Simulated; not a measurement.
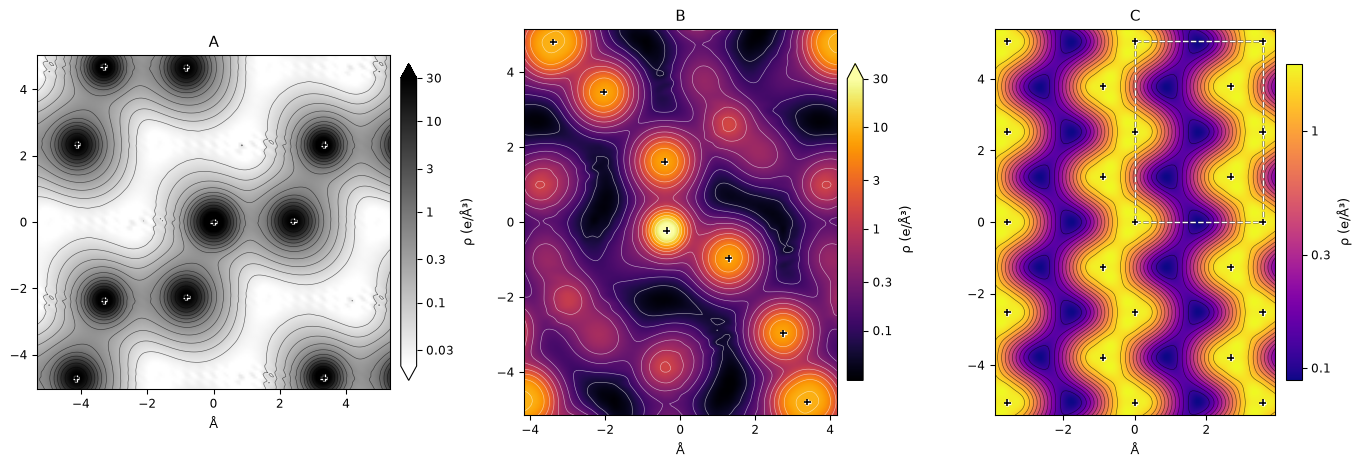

The valence pseudo-density of 3 systems, each on a plane through atoms (crosses mark nuclei in the plane).

All numbers below come from DFT PBE, scalar-relativistic, plane waves, PAW.

System 1: Ga₁₅CuAs₁₆ (cell with a defect), the (11̄0) plane of the calculation cell. Spin-polarised.

```yaml
crystal:
  lattice:
    - [-5.74538, 5.74538, -5.74538]
    - [5.74538, -5.74538, -5.74538]
    - [-5.74538, -5.74538, 5.74538]
  atoms:
    - { symbol: Cu, position: [0.99975, 0.25020, 0.74983] }
    - { symbol: Ga, position: [0.75362, 0.25138, 0.99958] }
    - { symbol: Ga, position: [0.49974, 0.25023, 0.24983] }
    - { symbol: Ga, position: [0.25159, 0.00161, 0.74989] }
    - { symbol: Ga, position: [0.24841, 0.24909, 0.50251] }
    - { symbol: Ga, position: [0.00088, 0.00395, 0.99949] }
    - { symbol: Ga, position: [0.74810, 0.99848, 0.24950] }
    - { symbol: Ga, position: [0.49976, 0.75024, 0.74985] }
    - { symbol: Ga, position: [0.50380, 0.00157, 0.50002] }
    - { symbol: Ga, position: [0.24601, 0.74616, 0.99720] }
    - { symbol: Ga, position: [0.99977, 0.75022, 0.24985] }
    - { symbol: Ga, position: [0.75120, 0.50196, 0.74988] }
    - { symbol: Ga, position: [0.75124, 0.75429, 0.50012] }
    - { symbol: Ga, position: [0.49569, 0.49641, 0.99716] }
    - { symbol: Ga, position: [0.24845, 0.49884, 0.25024] }
    - { symbol: Ga, position: [0.99857, 0.49875, 0.50243] }
    - { symbol: As, position: [0.99685, 0.49127, 0.74986] }
    - { symbol: As, position: [0.74927, 0.50008, 0.99913] }
    - { symbol: As, position: [0.49960, 0.50074, 0.25021] }
    - { symbol: As, position: [0.24080, 0.24721, 0.74983] }
    - { symbol: As, position: [0.24909, 0.49953, 0.50166] }
    - { symbol: As, position: [0.00280, 0.25320, 0.99389] }
    - { symbol: As, position: [0.74988, 0.24960, 0.24945] }
    - { symbol: As, position: [0.50233, 0.00093, 0.74983] }
    - { symbol: As, position: [0.50003, 0.25081, 0.50059] }
    - { symbol: As, position: [0.24965, 0.99971, 0.99913] }
    - { symbol: As, position: [0.99923, 0.00037, 0.24948] }
    - { symbol: As, position: [0.75043, 0.75268, 0.74982] }
    - { symbol: As, position: [0.75876, 0.00917, 0.50586] }
    - { symbol: As, position: [0.49733, 0.74775, 0.99806] }
    - { symbol: As, position: [0.25025, 0.74996, 0.25018] }
    - { symbol: As, position: [0.00041, 0.75045, 0.50059] }
```

System 2: C, the (110) plane of the conventional cell. Space group Fd-3m.

```yaml
crystal:
  lattice:
    - [3.57147, 0.00000, 0.00000]
    - [0.00000, 3.57147, 0.00000]
    - [0.00000, 0.00000, 3.57147]
  atoms:
    - { symbol: C, position: [0.50000, 0.00000, 0.00000] }
    - { symbol: C, position: [0.00000, 0.50000, 0.00000] }
    - { symbol: C, position: [0.00000, 0.00000, 0.50000] }
    - { symbol: C, position: [0.50000, 0.50000, 0.50000] }
    - { symbol: C, position: [0.75000, 0.25000, 0.25000] }
    - { symbol: C, position: [0.25000, 0.75000, 0.25000] }
    - { symbol: C, position: [0.25000, 0.25000, 0.75000] }
    - { symbol: C, position: [0.75000, 0.75000, 0.75000] }
```

System 3: Ga₁₅IrO₂₄ (cell with a defect), the (011) plane of the calculation cell. Spin-polarised.

```
CELL_PARAMETERS angstrom
4.82471 -1.54176 5.71919
6.22743 4.62527 0.01149
-1.40272 6.16703 5.70769
ATOMIC_POSITIONS crystal
Ir 0.75241 0.49944 0.06461
Ga 0.96350 0.21738 0.83532
Ga 0.46706 0.70930 0.33010
Ga 0.21418 0.96405 0.58027
Ga 0.03142 0.77955 0.17101
Ga 0.28226 0.53312 0.92370
Ga 0.78686 0.03890 0.41678
Ga 0.53225 0.28789 0.67151
Ga 0.90605 0.40799 0.42877
Ga 0.16370 0.14907 0.17044
Ga 0.64267 0.67406 0.65789
Ga 0.39382 0.92096 0.90888
Ga 0.84409 0.84846 0.82674
Ga 0.09758 0.58461 0.58797
Ga 0.59962 0.08608 0.08761
Ga 0.35456 0.33262 0.33560
O 0.42480 0.91188 0.67456
O 0.67897 0.64694 0.43301
O 0.17873 0.15172 0.93371
O 0.93934 0.36795 0.20890
O 0.32227 0.35307 0.56771
O 0.57455 0.09590 0.31947
O 0.05829 0.59534 0.83003
O 0.81776 0.83672 0.06885
O 0.63883 0.70413 0.88284
O 0.91230 0.43494 0.65476
O 0.41377 0.93219 0.15398
O 0.17002 0.18058 0.40650
O 0.08870 0.56238 0.34962
O 0.33797 0.31302 0.10010
O 0.84071 0.81755 0.59593
O 0.58706 0.06900 0.84934
O 0.75081 0.23823 0.51284
O 0.00236 0.98443 0.25583
O 0.49214 0.49743 0.75525
O 0.24389 0.74416 0.00466
O 0.00195 0.00908 0.74646
O 0.25052 0.75522 0.49681
O 0.75030 0.25557 0.99574
O 0.50441 0.50661 0.24059
```

### Which map belongs to which system?

Panel A is system 1, Ga₁₅CuAs₁₆: the plane holds Cu, Ga and As. Cu–As (2.41 Å): ρ at the midpoint is about 0.46 e/Å³. Panel B is system 3, Ga₁₅IrO₂₄: the plane holds Ir, Ga and O. Ga–O (1.83 Å): the density is about 0.87 e/Å³ at the midpoint. Panel C is system 2, C: the plane holds C. C–C (1.55 Å): the density is about 1.6 e/Å³ at the midpoint.

Wall-clock times: PBE cell relaxation (2 atoms), 3.3 s on one thread; PBE relaxation (2 runs, 32 to 40 atoms), 4.8 to 6.3 min each on 8 threads. They ran on Arm Neoverse V1 or Arm Neoverse V2. Launch command of the longest: `dft run input.yaml --threads 8 --pin off --max-ram 22528MiB --backend cpu --events-out ev --progress --plain --runs-dir out`. Each time covers all that its run computed. The hosts were shared with other jobs. The program was a development build.
